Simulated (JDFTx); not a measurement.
## MgO: single-point calculation (part 2 of 2)

MgO (Fm-3m, 2 atoms in the cell); Kohn-Sham DFT of a periodic cell, PBE0, PseudoDojo-SR-PBE-0.5-standard, no spin polarisation (JDFTx 1.7.0 (patched build)); cutoff 1142.88 eV, 3×3×3 k-mesh, fermi-dirac of 0.05 eV. The structure derives from a Materials Project entry. The settings are looser than a standard set-up, so the numbers are not reference values.

Geometry of the input (Å; fractional positions):
```
0.0000  2.0970  2.0970
2.0970  0.0000  2.0970
2.0970  2.0970  0.0000
Mg 0.0000  0.0000  0.0000
O  0.5000  0.5000  0.5000
```

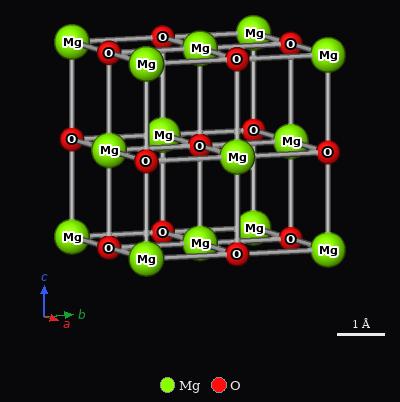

The structure (ball-and-stick view of the cell 4 times as large as that of the calculation, set on its symmetry axes, seen slightly off an axis). An atom can appear more than once, as a periodic image.

**Output, continued**
```
	FillingsUpdate:  mu: +0.267124862  nElectrons: 16.000000
SCF: Cycle:  0   F: -75.524612066584751   dF: -6.574e-03   |Residual|: 8.444e-03   |deigs|: 1.196e-02
	FillingsUpdate:  mu: +0.267126215  nElectrons: 16.000000
SCF: Cycle:  1   F: -75.524645279727508   dF: -3.321e-05   |Residual|: 8.777e-03   |deigs|: 3.082e-05
	FillingsUpdate:  mu: +0.267126191  nElectrons: 16.000000
SCF: Cycle:  2   F: -75.524641584873820   dF: +3.695e-06   |Residual|: 8.854e-03   |deigs|: 5.372e-06
	FillingsUpdate:  mu: +0.267126501  nElectrons: 16.000000
SCF: Cycle:  3   F: -75.524646424120476   dF: -4.839e-06   |Residual|: 8.904e-03   |deigs|: 2.045e-06
	FillingsUpdate:  mu: +0.267126145  nElectrons: 16.000000
SCF: Cycle:  4   F: -75.524646955497616   dF: -5.314e-07   |Residual|: 8.912e-03   |deigs|: 1.047e-06
	FillingsUpdate:  mu: +0.267126041  nElectrons: 16.000000
SCF: Cycle:  5   F: -75.524646681559830   dF: +2.739e-07   |Residual|: 8.923e-03   |deigs|: 6.613e-07
	FillingsUpdate:  mu: +0.267126132  nElectrons: 16.000000
SCF: Cycle:  6   F: -75.524646935041716   dF: -2.535e-07   |Residual|: 8.928e-03   |deigs|: 5.040e-07
	FillingsUpdate:  mu: +0.267126175  nElectrons: 16.000000
SCF: Cycle:  7   F: -75.524647074629797   dF: -1.396e-07   |Residual|: 8.929e-03   |deigs|: 3.771e-07
	FillingsUpdate:  mu: +0.267126250  nElectrons: 16.000000
SCF: Cycle:  8   F: -75.524647080051352   dF: -5.422e-09   |Residual|: 8.929e-03   |deigs|: 2.922e-07
	FillingsUpdate:  mu: +0.267126125  nElectrons: 16.000000
SCF: Cycle:  9   F: -75.524646808960441   dF: +2.711e-07   |Residual|: 8.929e-03   |deigs|: 2.778e-07
	FillingsUpdate:  mu: +0.266251793  nElectrons: 16.000000
SCF: Cycle: 10   F: -75.524173930043261   dF: +4.729e-04   |Residual|: 5.184e-03   |deigs|: 4.824e-04
	FillingsUpdate:  mu: +0.266134565  nElectrons: 16.000000
SCF: Cycle: 11   F: -75.524106933737713   dF: +6.700e-05   |Residual|: 4.656e-03   |deigs|: 7.170e-05
	FillingsUpdate:  mu: +0.266151405  nElectrons: 16.000000
SCF: Cycle: 12   F: -75.524054278582369   dF: +5.266e-05   |Residual|: 3.118e-03   |deigs|: 2.042e-04
	FillingsUpdate:  mu: +0.266055918  nElectrons: 16.000000
SCF: Cycle: 13   F: -75.524007194509892   dF: +4.708e-05   |Residual|: 2.470e-03   |deigs|: 2.071e-04
	FillingsUpdate:  mu: +0.265899423  nElectrons: 16.000000
SCF: Cycle: 14   F: -75.523940332654036   dF: +6.686e-05   |Residual|: 1.803e-03   |deigs|: 1.765e-04
	FillingsUpdate:  mu: +0.266030726  nElectrons: 16.000000
SCF: Cycle: 15   F: -75.524001637365032   dF: -6.130e-05   |Residual|: 1.978e-03   |deigs|: 8.533e-05
	FillingsUpdate:  mu: +0.266131176  nElectrons: 16.000000
SCF: Cycle: 16   F: -75.524041427629925   dF: -3.979e-05   |Residual|: 1.792e-03   |deigs|: 9.582e-05
	FillingsUpdate:  mu: +0.265845459  nElectrons: 16.000000
SCF: Cycle: 17   F: -75.523903434347687   dF: +1.380e-04   |Residual|: 1.014e-03   |deigs|: 1.528e-04
	FillingsUpdate:  mu: +0.265780344  nElectrons: 16.000000
SCF: Cycle: 18   F: -75.523885310538205   dF: +1.812e-05   |Residual|: 8.814e-04   |deigs|: 3.522e-05
	FillingsUpdate:  mu: +0.265777147  nElectrons: 16.000000
SCF: Cycle: 19   F: -75.523884665487188   dF: +6.451e-07   |Residual|: 7.099e-04   |deigs|: 1.759e-05
	FillingsUpdate:  mu: +0.265828834  nElectrons: 16.000000
SCF: Cycle: 20   F: -75.523910466909371   dF: -2.580e-05   |Residual|: 6.981e-04   |deigs|: 1.111e-04
	FillingsUpdate:  mu: +0.265800416  nElectrons: 16.000000
SCF: Cycle: 21   F: -75.523897306675977   dF: +1.316e-05   |Residual|: 1.081e-04   |deigs|: 7.622e-05
	FillingsUpdate:  mu: +0.265817180  nElectrons: 16.000000
SCF: Cycle: 22   F: -75.523902107924187   dF: -4.801e-06   |Residual|: 4.715e-05   |deigs|: 8.709e-06
	FillingsUpdate:  mu: +0.265815452  nElectrons: 16.000000
SCF: Cycle: 23   F: -75.523901501169391   dF: +6.068e-07   |Residual|: 8.232e-06   |deigs|: 3.989e-06
	FillingsUpdate:  mu: +0.265813117  nElectrons: 16.000000
SCF: Cycle: 24   F: -75.523905280528354   dF: -3.779e-06   |Residual|: 1.742e-05   |deigs|: 1.432e-06
	FillingsUpdate:  mu: +0.265812743  nElectrons: 16.000000
SCF: Cycle: 25   F: -75.523905132403655   dF: +1.481e-07   |Residual|: 1.622e-05   |deigs|: 1.763e-07
	FillingsUpdate:  mu: +0.265814648  nElectrons: 16.000000
SCF: Cycle: 26   F: -75.523906101831045   dF: -9.694e-07   |Residual|: 2.463e-05   |deigs|: 8.987e-07
	FillingsUpdate:  mu: +0.265810121  nElectrons: 16.000000
SCF: Cycle: 27   F: -75.523904293611935   dF: +1.808e-06   |Residual|: 1.119e-05   |deigs|: 2.598e-06
	FillingsUpdate:  mu: +0.265808246  nElectrons: 16.000000
SCF: Cycle: 28   F: -75.523903534116897   dF: +7.595e-07   |Residual|: 3.082e-06   |deigs|: 8.742e-07
	FillingsUpdate:  mu: +0.265807759  nElectrons: 16.000000
SCF: Cycle: 29   F: -75.523903329616388   dF: +2.045e-07   |Residual|: 8.265e-07   |deigs|: 2.265e-07
	FillingsUpdate:  mu: +0.265807511  nElectrons: 16.000000
SCF: Cycle: 30   F: -75.523903221150192   dF: +1.085e-07   |Residual|: 1.903e-07   |deigs|: 1.806e-07
	FillingsUpdate:  mu: +0.265807549  nElectrons: 16.000000
SCF: Cycle: 31   F: -75.523902980581937   dF: +2.406e-07   |Residual|: 1.473e-06   |deigs|: 1.814e-08
	FillingsUpdate:  mu: +0.265807558  nElectrons: 16.000000
SCF: Cycle: 32   F: -75.523902983133894   dF: -2.552e-09   |Residual|: 1.449e-06   |deigs|: 5.188e-09
	FillingsUpdate:  mu: +0.265807539  nElectrons: 16.000000
SCF: Cycle: 33   F: -75.523902187960488   dF: +7.952e-07   |Residual|: 4.273e-06   |deigs|: 9.175e-09
SCF: Converged (|deigs|<1.000000e-08 for 2 iters).

	FillingsUpdate:  mu: +0.265807539  nElectrons: 16.000000
VxxLoop: Iter:  1   F: -75.523902187960488   dF: -5.864e-03
Constructing ACE exchange operator ... done.

	FillingsUpdate:  mu: +0.265582351  nElectrons: 16.000000
SCF: Cycle:  0   F: -75.524403849162510   dF: -5.017e-04   |Residual|: 1.065e-03   |deigs|: 6.891e-04
	FillingsUpdate:  mu: +0.265579551  nElectrons: 16.000000
SCF: Cycle:  1   F: -75.524404456328938   dF: -6.072e-07   |Residual|: 1.123e-03   |deigs|: 1.953e-05
	FillingsUpdate:  mu: +0.265579529  nElectrons: 16.000000
[... 52 further cycles ...]
SCF: Cycle: 54   F: -75.524323298099716   dF: +3.756e-09   |Residual|: 9.420e-08   |deigs|: 4.822e-09
	FillingsUpdate:  mu: +0.265472908  nElectrons: 16.000000
SCF: Cycle: 55   F: -75.524323293298409   dF: +4.801e-09   |Residual|: 4.858e-08   |deigs|: 9.847e-09
SCF: Converged (|Residual|<1.000000e-07 for 2 iters).

	FillingsUpdate:  mu: +0.265472908  nElectrons: 16.000000
VxxLoop: Iter:  2   F: -75.524323293298409   dF: -4.211e-04
Constructing ACE exchange operator ... done.

	FillingsUpdate:  mu: +0.265411415  nElectrons: 16.000000
SCF: Cycle:  0   F: -75.524403545133296   dF: -8.025e-05   |Residual|: 1.294e-04   |deigs|: 2.842e-04
	FillingsUpdate:  mu: +0.265411443  nElectrons: 16.000000
SCF: Cycle:  1   F: -75.524403242134639   dF: +3.030e-07   |Residual|: 1.386e-04   |deigs|: 3.684e-05
	FillingsUpdate:  mu: +0.265411438  nElectrons: 16.000000
[... 3 further cycles ...]
SCF: Cycle:  5   F: -75.524403956461228   dF: -4.109e-08   |Residual|: 1.566e-04   |deigs|: 3.402e-06
	FillingsUpdate:  mu: +0.265411454  nElectrons: 16.000000
SCF: Cycle:  6   F: -75.524403981427056   dF: -2.497e-08   |Residual|: 1.570e-04   |deigs|: 2.772e-06
SCF: Converged (|Delta E|<1.000000e-07 for 2 iters).

	FillingsUpdate:  mu: +0.265411454  nElectrons: 16.000000
VxxLoop: Iter:  3   F: -75.524403981427056   dF: -8.069e-05
Constructing ACE exchange operator ... done.

	FillingsUpdate:  mu: +0.265374914  nElectrons: 16.000000
SCF: Cycle:  0   F: -75.524396308856694   dF: +7.673e-06   |Residual|: 5.576e-05   |deigs|: 1.012e-04
	FillingsUpdate:  mu: +0.265399946  nElectrons: 16.000000
SCF: Cycle:  1   F: -75.524410433243062   dF: -1.412e-05   |Residual|: 1.588e-04   |deigs|: 2.675e-05
	FillingsUpdate:  mu: +0.265399953  nElectrons: 16.000000
[... 20 further cycles ...]
SCF: Cycle: 22   F: -75.524406058568715   dF: -9.050e-09   |Residual|: 3.768e-06   |deigs|: 1.966e-07
	FillingsUpdate:  mu: +0.265397837  nElectrons: 16.000000
SCF: Cycle: 23   F: -75.524406117559153   dF: -5.899e-08   |Residual|: 5.127e-06   |deigs|: 8.872e-08
SCF: Converged (|Delta E|<1.000000e-07 for 2 iters).

	FillingsUpdate:  mu: +0.265397837  nElectrons: 16.000000
VxxLoop: Iter:  4   F: -75.524406117559153   dF: -2.136e-06
Constructing ACE exchange operator ... done.

	FillingsUpdate:  mu: +0.265391200  nElectrons: 16.000000
SCF: Cycle:  0   F: -75.524412294455317   dF: -6.177e-06   |Residual|: 1.065e-05   |deigs|: 8.880e-05
	FillingsUpdate:  mu: +0.265392337  nElectrons: 16.000000
SCF: Cycle:  1   F: -75.524412736513909   dF: -4.421e-07   |Residual|: 8.387e-06   |deigs|: 1.209e-05
	FillingsUpdate:  mu: +0.265392325  nElectrons: 16.000000
SCF: Cycle:  2   F: -75.524412795481908   dF: -5.897e-08   |Residual|: 8.239e-06   |deigs|: 3.239e-06
	FillingsUpdate:  mu: +0.265392350  nElectrons: 16.000000
SCF: Cycle:  3   F: -75.524412884740570   dF: -8.926e-08   |Residual|: 7.995e-06   |deigs|: 2.367e-06
SCF: Converged (|Delta E|<1.000000e-07 for 2 iters).

	FillingsUpdate:  mu: +0.265392350  nElectrons: 16.000000
VxxLoop: Iter:  5   F: -75.524412884740570   dF: -6.767e-06
Constructing ACE exchange operator ... done.

	FillingsUpdate:  mu: +0.265397832  nElectrons: 16.000000
SCF: Cycle:  0   F: -75.524417238196889   dF: -4.353e-06   |Residual|: 4.105e-06   |deigs|: 2.091e-05
	FillingsUpdate:  mu: +0.265390768  nElectrons: 16.000000
SCF: Cycle:  1   F: -75.524415128640726   dF: +2.110e-06   |Residual|: 1.010e-05   |deigs|: 7.920e-06
	FillingsUpdate:  mu: +0.265391329  nElectrons: 16.000000
[... 3 further cycles ...]
SCF: Cycle:  5   F: -75.524415846990706   dF: -5.390e-08   |Residual|: 4.871e-06   |deigs|: 2.128e-06
	FillingsUpdate:  mu: +0.265393488  nElectrons: 16.000000
SCF: Cycle:  6   F: -75.524415890980777   dF: -4.399e-08   |Residual|: 4.647e-06   |deigs|: 1.652e-06
SCF: Converged (|Delta E|<1.000000e-07 for 2 iters).

	FillingsUpdate:  mu: +0.265393488  nElectrons: 16.000000
VxxLoop: Iter:  6   F: -75.524415890980777   dF: -3.006e-06
Constructing ACE exchange operator ... done.

	FillingsUpdate:  mu: +0.265397885  nElectrons: 16.000000
SCF: Cycle:  0   F: -75.524417426355186   dF: -1.535e-06   |Residual|: 4.436e-06   |deigs|: 1.424e-05
	FillingsUpdate:  mu: +0.265395937  nElectrons: 16.000000
SCF: Cycle:  1   F: -75.524416816671589   dF: +6.097e-07   |Residual|: 3.971e-07   |deigs|: 3.541e-06
	FillingsUpdate:  mu: +0.265395868  nElectrons: 16.000000
[... 4 further cycles ...]
SCF: Cycle:  6   F: -75.524416983984196   dF: -3.926e-08   |Residual|: 1.512e-06   |deigs|: 1.356e-06
	FillingsUpdate:  mu: +0.265395699  nElectrons: 16.000000
SCF: Cycle:  7   F: -75.524416985737105   dF: -1.753e-09   |Residual|: 1.523e-06   |deigs|: 1.126e-06
SCF: Converged (|Delta E|<1.000000e-07 for 2 iters).

	FillingsUpdate:  mu: +0.265395699  nElectrons: 16.000000
VxxLoop: Iter:  7   F: -75.524416985737105   dF: -1.095e-06
Constructing ACE exchange operator ... done.

	FillingsUpdate:  mu: +0.265395086  nElectrons: 16.000000
SCF: Cycle:  0   F: -75.524415958275256   dF: +1.027e-06   |Residual|: 2.761e-07   |deigs|: 8.173e-06
	FillingsUpdate:  mu: +0.265395911  nElectrons: 16.000000
SCF: Cycle:  1   F: -75.524416237028433   dF: -2.788e-07   |Residual|: 1.827e-06   |deigs|: 2.918e-06
	FillingsUpdate:  mu: +0.265395909  nElectrons: 16.000000
[... 6 further cycles ...]
SCF: Cycle:  8   F: -75.524416131240741   dF: -7.880e-08   |Residual|: 9.208e-07   |deigs|: 5.070e-07
	FillingsUpdate:  mu: +0.265395215  nElectrons: 16.000000
SCF: Cycle:  9   F: -75.524416138610803   dF: -7.370e-09   |Residual|: 9.775e-07   |deigs|: 3.856e-07
SCF: Converged (|Delta E|<1.000000e-07 for 2 iters).

	FillingsUpdate:  mu: +0.265395215  nElectrons: 16.000000
VxxLoop: Iter:  8   F: -75.524416138610803   dF: +8.471e-07
Constructing ACE exchange operator ... done.

	FillingsUpdate:  mu: +0.265394695  nElectrons: 16.000000
SCF: Cycle:  0   F: -75.524415858791841   dF: +2.798e-07   |Residual|: 5.472e-07   |deigs|: 9.954e-06
	FillingsUpdate:  mu: +0.265395198  nElectrons: 16.000000
SCF: Cycle:  1   F: -75.524416039258625   dF: -1.805e-07   |Residual|: 9.245e-07   |deigs|: 2.270e-06
	FillingsUpdate:  mu: +0.265395040  nElectrons: 16.000000
[... 4 further cycles ...]
SCF: Cycle:  6   F: -75.524415943634693   dF: -2.179e-08   |Residual|: 6.836e-08   |deigs|: 2.524e-07
	FillingsUpdate:  mu: +0.265394959  nElectrons: 16.000000
SCF: Cycle:  7   F: -75.524415940337164   dF: +3.298e-09   |Residual|: 5.026e-08   |deigs|: 2.051e-07
SCF: Converged (|Residual|<1.000000e-07 for 2 iters).

	FillingsUpdate:  mu: +0.265394959  nElectrons: 16.000000
VxxLoop: Iter:  9   F: -75.524415940337164   dF: +1.983e-07
Constructing ACE exchange operator ... done.

	FillingsUpdate:  mu: +0.265394912  nElectrons: 16.000000
SCF: Cycle:  0   F: -75.524416007477484   dF: -6.714e-08   |Residual|: 9.164e-08   |deigs|: 5.436e-06
	FillingsUpdate:  mu: +0.265394962  nElectrons: 16.000000
SCF: Cycle:  1   F: -75.524416022483635   dF: -1.501e-08   |Residual|: 9.605e-09   |deigs|: 1.304e-06
SCF: Converged (|Delta E|<1.000000e-07 for 2 iters).

	FillingsUpdate:  mu: +0.265394962  nElectrons: 16.000000
VxxLoop: Iter: 10   F: -75.524416022483635   dF: -8.215e-08
Setting wave functions to eigenvectors of Hamiltonian
Converging empty states (this may take a while): |deigs|: 1.450e-05
Computing exact exchange ... done.

# Stress tensor in Cartesian coordinates [Eh/a0^3]:
[  4.35523e-05            0            0  ]
[            0  4.35523e-05            0  ]
[            0            0  4.35523e-05  ]

# Ionic positions in lattice coordinates:
ion Mg   0.000000000000000   0.000000000000000   0.000000000000000 1
ion O   0.500000000000000   0.500000000000000   0.500000000000000 1

# Forces in Cartesian coordinates:
force Mg   0.000000000000000  -0.000000000000000   0.000000000000000 1
force O   0.000000000000000  -0.000000000000000  -0.000000000000000 1

# Energy components:
   Eewald =      -47.5873828448629652
       EH =       20.6783420559866649
     Eloc =      -61.4818715168802825
      Enl =      -20.6907884796055512
      Exc =       -7.6398846288347402
 Exc_core =        0.3154596646020092
      EXX =       -4.4223389869360812
       KE =       45.3040487140473118
-------------------------------------
     Etot =      -75.5244160224836349
       TS =        0.0000000000000001
-------------------------------------
        F =      -75.5244160224836349

IonicMinimize: Iter:   0  F: -75.524416022483635  |grad|_K:  9.272e-41
IonicMinimize: Converged (|grad|_K<1.000000e-04).

#--- Lowdin population analysis ---
# oxidation-state Mg +1.561
# oxidation-state O -1.413

Dumping 'run.eigStats' ...
	eMin: -2.733127 at state 0 ( [ +0.000000 +0.000000 +0.000000 ] spin 0 )
	HOMO: +0.205392 at state 0 ( [ +0.000000 +0.000000 +0.000000 ] spin 0 )
	mu  : +0.265395
	LUMO: +0.536581 at state 0 ( [ +0.000000 +0.000000 +0.000000 ] spin 0 )
	eMax: +1.307711 at state 2 ( [ +0.000000 +0.333333 +0.333333 ] spin 0 )
	HOMO-LUMO gap: +0.331188
	Optical gap  : +0.331188 at state 0 ( [ +0.000000 +0.000000 +0.000000 ] spin 0 )
Done!
```

**Results in brief**

| quantity | value |
| --- | --- |
| outcome | converged |
| space group (tolerance 0.01 Å) | Fm-3m (225) |
| electrons treated | 16 |
| free energy | −2055.1241 eV |
| gap on the k-point mesh | 9.01 eV |
| pressure | −1.28 GPa |
| largest force (length of the vector) | under 0.001 eV/Å |
| hardware | 1 thread of Arm Neoverse V1, 24 GiB of memory available, shared host |

**Remarks**

Settings noted for this run: exact_exchange_share set to 0.4. The settings depart from the standard set-up of this series, which can bear on the numbers. Points of doubt noted for this run: coarse mesh. The mesh needn't hold the band edges, so the true gap of this method can differ.
